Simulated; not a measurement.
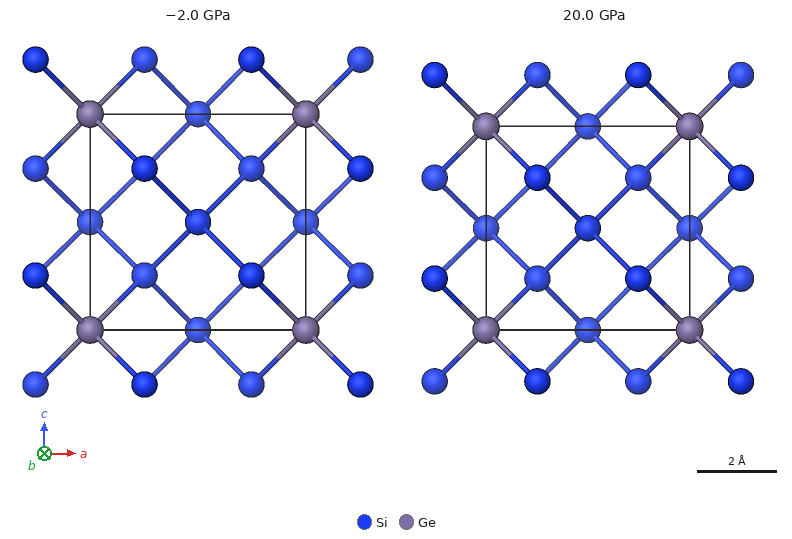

A crystal of Si7Ge (set up in P-43m), relaxed (cell and atoms) at several target pressures. The picture shows the first and the last member. The picture is a ball-and-stick view of the cell of the calculation, seen along the b axis.

Computed with an electronic-structure code: DFT r2SCAN, scalar-relativistic, plane waves, PAW. (plane-wave cutoff 500 eV; k-point mesh 8 × 8 × 8; occupations gaussian; smearing width 0.02 eV; no spin polarisation; cell and atoms relaxed; force threshold 0.008 eV/Å)

| pressure (GPa) | volume (Å³/atom) | a (Å) | band gap (eV) |
| --- | --- | --- | --- |
| −2.0 | 20.892 | 5.508 | 0.63 |
| 0.0 | 20.436 | 5.468 | 0.59 |
| 2.0 | 20.032 | 5.432 | 0.55 |
| 5.0 | 19.480 | 5.381 | 0.49 |
| 10.0 | ? | ? | ? |
| 20.0 | 17.518 | 5.194 | 0.24 |

One row is withheld. What does the calculation give there?

Answer. Murnaghan's form V = V₀(1 + B′P/B₀)^(−1/B′), with V₀ = 20.436 Å³ from the row at zero pressure, fits the other rows with B₀ = 95.1 GPa and B′ = 3.85 (largest miss 0.005 Å³). At 10.0 GPa it gives 20.436 × (1 + 3.85 × 10.0/95.1)^(−1/3.85) = 18.709 Å³ per atom. The calculation gives 18.710 Å³/atom (a = 5.310 Å). The estimate is 0.001 Å³/atom too low. For the gap a parabola through the rows 0.0, 2.0, 5.0 gives 0.39 eV, and the calculation 0.40 eV (semilocal gaps, lower than measured ones as a rule). From the first member to the last: Ge–Si 2.409 → 2.271 Å, Si–Si 2.377 → 2.242 Å.

The whole series:

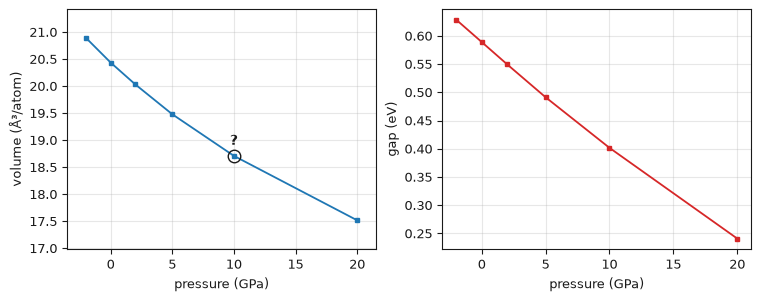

Each member starts from this one structure; whether another phase lies lower wasn't checked.

Time and hardware: 6 of the runs behind this (inputs of 8 atoms) needed 22 to 46 s of wall time each (median 26 s), on 2 threads of Arm Neoverse V2 or Intel Xeon 6975P-C (Granite Rapids). Of these: r2SCAN cell relaxation, 46 s. Launch command: `dft run input.yaml --threads 2 --pin off --max-ram 5120MiB --backend cpu --events-out ev --progress --plain --runs-dir out`. The hosts were shared, and the program was a development build.
